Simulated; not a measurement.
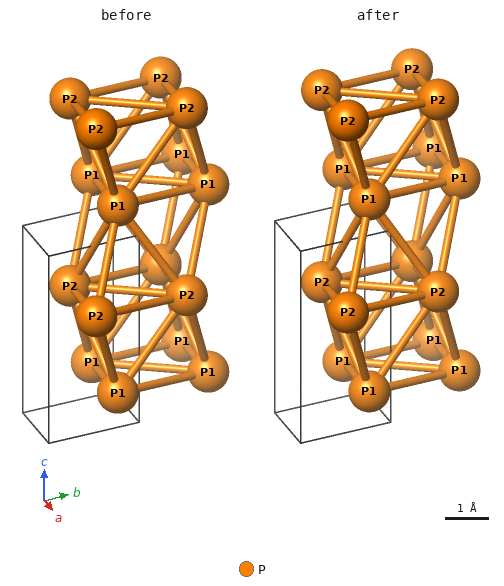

Left: a symmetric starting cell of P (made from another compound by putting P in place of Sb). Right: the same structure after one change, at the same scale. A ball-and-stick model of the cell of the calculation, repeated 2 × 2 × 2 with one cell outlined, seen slightly off an axis.

Computed with DFT PBEsol, scalar-relativistic, plane waves, PAW. (plane-wave cutoff 420 eV; k-point mesh 18 × 18 × 10; occupations gaussian; smearing width 0.1 eV; no spin polarisation)

What distinguishes the right structure from the left one?

The cell is strained by +2.6 % along c and −0.4 % across it (volume +1.7 %), the atoms keeping their fractional coordinates. No relaxation follows. The starting cell wasn't computed here and needn't be at equilibrium, so the pressure needn't be due to the change alone.

What does the change do?

Some distances before and after: P–P 2.844 → 2.887 Å, P–P 2.904 → 2.891 Å. The space group stays P6_3/mmc (No. 194). The pressure is −14.2 GPa (not all of it need come from the change, since the unchanged cell can be under pressure at this level too). The principal stresses (compression positive) are −12.6 GPa along c and −15.0 GPa across it. All forces vanish by symmetry.

Cost: the PBEsol single point behind this (2 atoms in its input) took 9.1 s of wall time on one thread (processor not recorded). The command was `dft run input.yaml --threads 1 --pin off --max-ram 1331MiB --backend cpu --events-out ev --progress --plain --runs-dir out`. The program was a development build.
